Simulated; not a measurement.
## Run report: HfO2, band-structure calculation (part 1 of 2)

The run: band-structure calculation of HfO2 (P2₁/c, 12 atoms in the cell). Method and program: DFT PBE, spin-orbit coupling, plane waves, PAW.

The structure derives from an entry of the Crystallography Open Database.

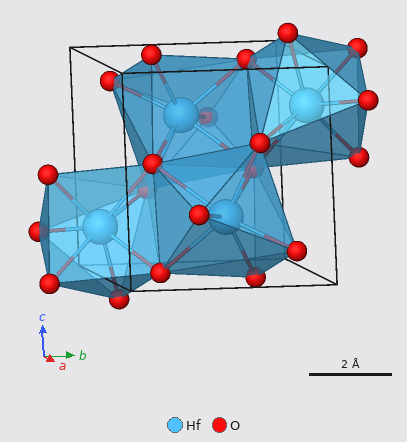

Figure 1. The input geometry (polyhedral view of the cell of the calculation, seen slightly off an axis; polyhedra are completed across the faces of the cell). An atom can appear more than once, as a periodic image.

Input
```yaml
crystal:
  lattice:
    - [5.1608408603, 0.0, -0.0153390565]
    - [0.0, 5.212189878, 0.0]
    - [-0.8814769846, 0.0, 5.2787237357]
  atoms:
    - { symbol: Hf, position: [0.2757243756, 0.0428613283, 0.2084023814] }
    - { symbol: Hf, position: [0.7242756244, 0.5428613283, 0.2915976186] }
    - { symbol: Hf, position: [0.7242756244, 0.9571386717, 0.7915976186] }
    - { symbol: Hf, position: [0.2757243756, 0.4571386717, 0.7084023814] }
    - { symbol: O, position: [0.449133177, 0.7572235639, 0.476700502] }
    - { symbol: O, position: [0.550866823, 0.2572235639, 0.023299498] }
    - { symbol: O, position: [0.550866823, 0.2427764361, 0.523299498] }
    - { symbol: O, position: [0.449133177, 0.7427764361, 0.976700502] }
    - { symbol: O, position: [0.0672019315, 0.3287421741, 0.3483696704] }
    - { symbol: O, position: [0.9327980685, 0.8287421741, 0.1516303296] }
    - { symbol: O, position: [0.9327980685, 0.6712578259, 0.6516303296] }
    - { symbol: O, position: [0.0672019315, 0.1712578259, 0.8483696704] }
basis:
  ecutwfc: 420
kpoints:
  mp_grid: { grid: [6, 6, 6] }
  band_path:
    path:
      - [0.0, 0.0, 0.0]
      - [0.0, 0.5, 0.0]
      - [0.0, 0.5, 0.5]
      - [0.0, 0.0, 0.5]
      - [0.0, 0.0, 0.0]
      - [-0.5, 0.0, 0.5]
      - [-0.5, 0.5, 0.5]
      - [0.0, 0.5, 0.0]
      - [-0.5, 0.5, 0.0]
      - [-0.5, 0.0, 0.0]
      - [0.0, 0.0, 0.0]
    npoints: 10
hamiltonian:
  xc: pbe
scf:
  occupations: { method: gaussian, width: 0.02 }
output:
  forces: true
  stress: true
  eigenvalues: true
  populations: true
  dos: { projected: true, de: 0.02 }
  bader: false
  write_density: true
  write_potential: true
  elf: true
  volumetric_format: npy
magnetization:
  noncollinear: true
  spin_orbit: true
```

Run on 4 threads of Intel Xeon @ 2.50GHz (Skylake/Cascade Lake), 189 GiB of memory available, shared host.

Launch command:
```bash
dft run input.yaml --threads 4 --pin off --max-ram 10240MiB --backend cpu --events-out ev --progress --plain --runs-dir out
```

What the program printed
```
Engine: dft, x86_64-unknown-linux-gnu
Pseudopotentials: kind: paw_fr
Pseudopotential: Hf, paw_fr, valence charge 26, recommended cutoff 420 eV (normal), Hf.paw#standard-fr
Pseudopotential: O, paw_fr, valence charge 6, recommended cutoff 420 eV (normal), O.paw#standard-fr
Functional definition: PBE
  parameter kappa = 0.804
  parameter beta = 0.06672455060314922
  exchange = pbe_x(kappa = kappa, mu = beta*pi^2/3)
  correlation = pbe_c(beta = beta)
non-collinear run that drives no moment, with spin-orbit: no starting moment large enough to seed its density (crystal.atoms[].spin), no starting occupations that ask for one, no magnetisation constraint and no magnetic field, so the semilocal B_xc is pinned to zero
Crystal: 12 atoms, lattice volume = 141.923 Å³
Basis set: ecut = 420 eV, 2773 PW (Γ), exchange–correlation on 72×72×72 points (8 copies of the dense FFT grid, shifted against one another)
Bands: 184, of which v1, the nominal top of the filled ones, is band 152 counted from 1 (151 counted from 0)
Symmetry: 4 space group operations + 4 with time reversal
Magnetic group: BNS 14.76 (UNI 83), of the structure as read, at distance tolerance 5.2e-5 Å
k-points: 80 of 216
Projection manifold: j_resolved (fully-relativistic pseudo-atomic orbitals)
Non-local potential: Hf, projectors of the file, l = 0: 3, l = 1: 4, l = 2: 4, l = 3: 6
Non-local potential: O, projectors of the file, l = 0: 2, l = 1: 4, l = 2: 2
PAW form: soft (Blöchl's): semilocal exchange-correlation on the pseudo side does not see the compensation charge
PAW one-centre angular grid: Hf, 590 points (default); XC on 64 Gauss nodes
PAW one-centre angular grid: O, 110 points (default); XC on 64 Gauss nodes
Initial density: superposition of atomic densities (chi_scale 0.1, normalization cell, long waves kept (reshape's long-wave potential 0.02 eV rms))
Initial wavefunctions: pseudopotential atomic-orbital guess
Functional: x = pbe(κ = 0.804, μ = 0.2195149727645171), c = pbe(β = 0.06672455060314922)
SCF iter   1: F=—  HF=-67523.548616 eV  |F-HF|=—  |Δ(HF+E_count)|=         —  Δρ=8.28e-2  dr2=8.32e0  dr2_m=0.00e0 (ungated)  ethr=3.10e-3  |M|=0.00e0 ∫|m|=0.00e0 μB  |m|>n=0.0e0 m-floor=0.0e0 τ_xc=0.0e0  β_m=0.30  ⟨swp⟩=6.0  Hψ=30436  notcnv=0  defer=142
preconditioner: auto → Resta (q_TF=auto, 2.760 Å⁻¹)  ε∞=4.9  [insulator: Δε(μ)=3.038 eV  Ē_g=18.875 eV  σ=0.020 eV  W_gap=1.00  n_scr=52 (ndim 8)  ℏωp=37.4 eV  f_vac=0.012  D(μ)=0.00/eV (n_scr^D=0)  ε∞_Penn≈4.9]
spin=Noncollinear: Resta preconditioning applied to the charge; magnetization (m_x, m_y, m_z) channels mix plain (no charge-response kernel on spin).
SCF iter   2: F=—  HF=-67522.109670 eV  |F-HF|=—  |Δ(HF+E_count)|=    1.44e0  Δρ=5.29e-2  dr2=3.54e0  dr2_m=0.00e0 (ungated)  ethr=3.10e-3  |M|=0.00e0 ∫|m|=0.00e0 μB  |m|>n=0.0e0 m-floor=0.0e0 τ_xc=0.0e0  β_m=0.50  ⟨swp⟩=3.0  Hψ=14288  notcnv=0  defer=2066
SCF iter   3: F=—  HF=-67521.264385 eV  |F-HF|=—  |Δ(HF+E_count)|=   8.45e-1  Δρ=2.20e-2  dr2=6.89e-1  dr2_m=0.00e0 (ungated)  ethr=2.33e-3  |M|=0.00e0 ∫|m|=0.00e0 μB  |m|>n=0.0e0 m-floor=0.0e0 τ_xc=0.0e0  β_m=0.55  ⟨swp⟩=2.0  Hψ=8426  notcnv=0  defer=2066
SCF iter   4: F=—  HF=-67521.154977 eV  |F-HF|=—  |Δ(HF+E_count)|=   1.09e-1  Δρ=7.21e-3  dr2=6.05e-2  dr2_m=0.00e0 (ungated)  ethr=4.53e-4  |M|=0.00e0 ∫|m|=0.00e0 μB  |m|>n=0.0e0 m-floor=0.0e0 τ_xc=0.0e0  β_m=0.77  ⟨swp⟩=2.9  Hψ=12786  notcnv=0  defer=2066
SCF iter   5: F=—  HF=-67521.189882 eV  |F-HF|=—  |Δ(HF+E_count)|=   3.49e-2  Δρ=3.42e-3  dr2=1.72e-2  dr2_m=0.00e0 (ungated)  ethr=3.98e-5  |M|=0.00e0 ∫|m|=0.00e0 μB  |m|>n=0.0e0 m-floor=0.0e0 τ_xc=0.0e0  β_m=0.67  ⟨swp⟩=2.1  Hψ=12118  notcnv=0  defer=2064
SCF iter   6: F=—  HF=-67521.184946 eV  |F-HF|=—  |Δ(HF+E_count)|=   4.94e-3  Δρ=8.33e-4  dr2=8.50e-4  dr2_m=0.00e0 (ungated)  ethr=1.13e-5  |M|=0.00e0 ∫|m|=0.00e0 μB  |m|>n=0.0e0 m-floor=0.0e0 τ_xc=0.0e0  β_m=0.84  ⟨swp⟩=2.0  Hψ=12677  notcnv=0  defer=2064
SCF iter   7: F=—  HF=-67521.186812 eV  |F-HF|=—  |Δ(HF+E_count)|=   1.87e-3  Δρ=4.45e-4  dr2=3.07e-4  dr2_m=0.00e0 (ungated)  ethr=5.59e-7  |M|=0.00e0 ∫|m|=0.00e0 μB  |m|>n=0.0e0 m-floor=0.0e0 τ_xc=0.0e0  β_m=0.92  ⟨swp⟩=2.0  Hψ=12695  notcnv=0  defer=2062
SCF iter   8: F=—  HF=-67521.187136 eV  |F-HF|=—  |Δ(HF+E_count)|=   3.25e-4  Δρ=3.85e-4  dr2=1.68e-4  dr2_m=0.00e0 (ungated)  ethr=2.02e-7  |M|=0.00e0 ∫|m|=0.00e0 μB  |m|>n=0.0e0 m-floor=0.0e0 τ_xc=0.0e0  β_m=0.73  ⟨swp⟩=2.0  Hψ=12410  notcnv=0  defer=2062
SCF iter   9: F=—  HF=-67521.187108 eV  |F-HF|=—  |Δ(HF+E_count)|=   2.84e-5  Δρ=7.07e-5  dr2=6.91e-6  dr2_m=0.00e0 (ungated)  ethr=1.10e-7  |M|=0.00e0 ∫|m|=0.00e0 μB  |m|>n=0.0e0 m-floor=0.0e0 τ_xc=0.0e0  β_m=0.86  ⟨swp⟩=2.0  Hψ=11120  notcnv=0  defer=2062
SCF iter  10: F=—  HF=-67521.187251 eV  |F-HF|=—  |Δ(HF+E_count)|=   1.43e-4  Δρ=1.53e-5  dr2=3.43e-7  dr2_m=0.00e0 (ungated)  ethr=4.55e-9  |M|=0.00e0 ∫|m|=0.00e0 μB  |m|>n=0.0e0 m-floor=0.0e0 τ_xc=0.0e0  β_m=0.93  ⟨swp⟩=2.0  Hψ=12888  notcnv=0  defer=2062
SCF iter  11: F=-67521.187251 eV  HF=-67521.187251 eV  |F-HF|=2.96e-8  |Δ(HF+E_count)|=   4.50e-7  Δρ=5.46e-6  dr2=4.52e-8  dr2_m=0.00e0 (ungated)  ethr=6.58e-11  |M|=0.00e0 ∫|m|=0.00e0 μB  |m|>n=0.0e0 m-floor=0.0e0 τ_xc=0.0e0  ⟨swp⟩=14.8  Hψ=57369  notcnv=0
SCF 1 converged in 11 iterations: F = -67521.187251 eV  dr2 = 4.52e-8
  greatest PAW one-centre occupation: 0.999 electrons in one spin orbital (limit 2), on the Hf atom at site 3 (counted from 0), in its partial waves of l = 0
```

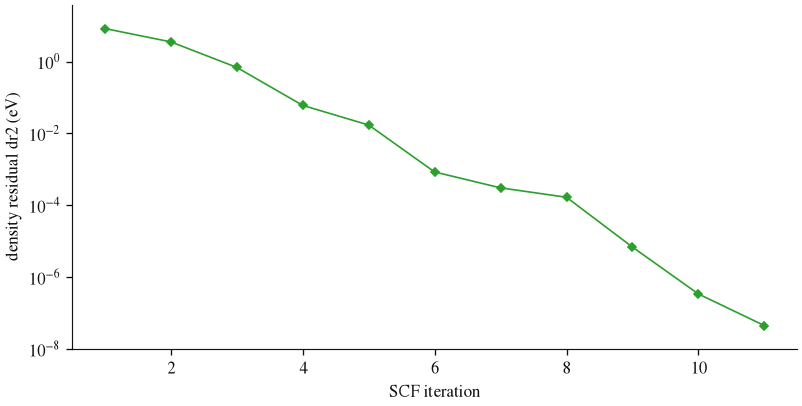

Figure 2. Convergence of the self-consistent field: density residual dr2 against the SCF iteration. The residual falls at every step.

```
NSCF: frozen V_eff on 101 k-points
SCF converged after 11 iterations
Magnetization: |M| = 0.0000 μB,  M = (+0.0000, +0.0000, +0.0000) μB
Absolute magnetization: 0.0000 μB (∫|m|)
  site 0: m = (+0.0000, +0.0000, +0.0000) μB, |m| = 0.0000 μB  (R = 0.85 Å)
  site 1: m = (+0.0000, +0.0000, +0.0000) μB, |m| = 0.0000 μB  (R = 0.85 Å)
  site 2: m = (+0.0000, +0.0000, +0.0000) μB, |m| = 0.0000 μB  (R = 0.85 Å)
  site 3: m = (+0.0000, +0.0000, +0.0000) μB, |m| = 0.0000 μB  (R = 0.85 Å)
  site 4: m = (+0.0000, +0.0000, +0.0000) μB, |m| = 0.0000 μB  (R = 0.89 Å)
  site 5: m = (+0.0000, +0.0000, +0.0000) μB, |m| = 0.0000 μB  (R = 0.89 Å)
  site 6: m = (+0.0000, +0.0000, +0.0000) μB, |m| = 0.0000 μB  (R = 0.89 Å)
  site 7: m = (+0.0000, +0.0000, +0.0000) μB, |m| = 0.0000 μB  (R = 0.89 Å)
  site 8: m = (+0.0000, +0.0000, +0.0000) μB, |m| = 0.0000 μB  (R = 0.85 Å)
  site 9: m = (+0.0000, +0.0000, +0.0000) μB, |m| = 0.0000 μB  (R = 0.85 Å)
  site 10: m = (+0.0000, +0.0000, +0.0000) μB, |m| = 0.0000 μB  (R = 0.85 Å)
  site 11: m = (+0.0000, +0.0000, +0.0000) μB, |m| = 0.0000 μB  (R = 0.85 Å)
Free energy (F): -67521.187251 eV
Harris-Foulkes:  -67521.187251 eV  (|F-HF|=2.96e-8)
Internal energy: -67521.187251 eV  (E = F + TS)
E sigma→0 (E₀):  -67521.187251 eV
Fermi energy:    15.711027 eV
--- Per-component energies (eV) ---
  E_band       = -66.167224
  E_kinetic    = 3084.416177
  E_local      = -24887.533198  (includes V_loc(G=0)·N_el)
  E_nonlocal   = -4594.356525
  E_hartree    = 11365.146762
  E_xc         = -1788.543153
  E_vxc        = -1817.117606  (∫ρ·V_xc dr)
  E_paw        = -29046.180085  (= ΣΔE_a)
  E_vpaw       = 5418.104791  (= ΣTr[D̂ρ^β])
  E_aug_tail   = 0.019858  (compensation charges beyond the density's cutoff)
  E_ewald      = -21654.157087
  E_smearing   = -0.000000  (= −TS)
  E_closure    = 0.000000  (closes the sum)
  Σ components = -67521.187251   (vs F -67521.187251, Δ=0.00e0)
--- Forces (eV/Å), atoms counted from 1 ---
  atom   1  Hf    -0.00729201     0.00406988    -0.00459702
  atom   2  Hf     0.00729201     0.00406988     0.00459702
  atom   3  Hf     0.00729201    -0.00406988     0.00459702
  atom   4  Hf    -0.00729201    -0.00406988    -0.00459702
  atom   5  O      0.00435357     0.00183957    -0.00663569
  atom   6  O     -0.00435357     0.00183957     0.00663569
  atom   7  O     -0.00435357    -0.00183957     0.00663569
  atom   8  O      0.00435357    -0.00183957    -0.00663569
  atom   9  O      0.00068899     0.00065511     0.00272537
  atom  10  O     -0.00068899     0.00065511    -0.00272537
  atom  11  O     -0.00068899    -0.00065511    -0.00272537
  atom  12  O      0.00068899    -0.00065511     0.00272537
  max |Σ_I F_I| component: 3.47e-18 eV/Å
--- Stress (GPa, compression-positive) ---
       -0.268605       0.000000      -0.029102
        0.000000      -0.279700       0.000000
       -0.029102       0.000000      -0.234004
  P = ⅓ Tr σ = -0.2608 GPa (-2.608 kbar)
--- Band table (eV; the first three rows and the last of 80) ---
  k-point 0: bands = ["-46.6513", "-46.6513", "-46.6334", "-46.6334", "-46.6309", "-46.6309", "-46.6302", "-46.6302", "-21.0601", "-21.0601", "-21.0476", "-21.0476", "-21.0449", "-21.0449", "-20.9397", "-20.9397", "-13.6814", "-13.6814", "-13.6471", "-13.6471", "-13.6166", "-13.6166", "-13.3580", "-13.3580", "-13.3558", "-13.3558", "-13.3339", "-13.3339", "-13.2175", "-13.2175", "-13.1493", "-13.1493", "-4.2910", "-4.2910", "-3.0008", "-3.0008", "-2.8826", "-2.8826", "-2.8346", "-2.8346",
      "-2.4537", "-2.4537", "-2.4187", "-2.4187", "-2.1924", "-2.1924", "-2.1307", "-2.1307", "2.5229", "2.5229", "2.5240", "2.5240", "2.5316", "2.5316", "2.5318", "2.5318", "2.5399", "2.5399", "2.5437", "2.5437", "2.5481", "2.5481", "2.5527", "2.5527", "2.5560", "2.5560", "2.5734", "2.5734", "2.5763", "2.5763", "2.6032", "2.6032", "4.2415", "4.2415", "4.2522", "4.2522", "4.2553", "4.2553", "4.2612", "4.2612",
      "4.2666", "4.2666", "4.2716", "4.2716", "4.2755", "4.2755", "4.2785", "4.2785", "4.2838", "4.2838", "4.2861", "4.2861", "4.2893", "4.2893", "4.2944", "4.2944", "4.2966", "4.2966", "4.3179", "4.3179", "4.3196", "4.3196", "4.3448", "4.3448", "8.3202", "8.3202", "8.4243", "8.4243", "8.9321", "8.9321", "9.1073", "9.1073", "9.2586", "9.2586", "9.5601", "9.5601", "10.3023", "10.3023", "10.6251", "10.6251",
      "10.8058", "10.8058", "10.9761", "10.9761", "11.0256", "11.0256", "11.1408", "11.1408", "11.6697", "11.6697", "11.8327", "11.8327", "11.8423", "11.8423", "11.9037", "11.9037", "12.0920", "12.0920", "12.5534", "12.5534", "12.5740", "12.5740", "12.7057", "12.7057", "13.1296", "13.1296", "13.1991", "13.1991", "13.4958", "13.4958", "13.6927", "13.6927", "18.2159", "18.2159", "18.6833", "18.6833", "18.7704", "18.7704", "19.1350", "19.1350",
      "19.2850", "19.2850", "19.4438", "19.4438", "19.6401", "19.6401", "19.8318", "19.8318", "20.0610", "20.0610", "20.2324", "20.2324", "20.7772", "20.7772", "20.9161", "20.9161", "21.1832", "21.1832", "21.5479", "21.5479", "21.9162", "21.9162", "22.3294", "22.3294"]
```

The PBE single point with spin-orbit coupling behind this (12 atoms in its input) needed 10 min of wall time on 4 threads of Intel Xeon at 2.5 GHz (Skylake/Cascade Lake). The machine was shared, so the time is rough. The program was a development build.
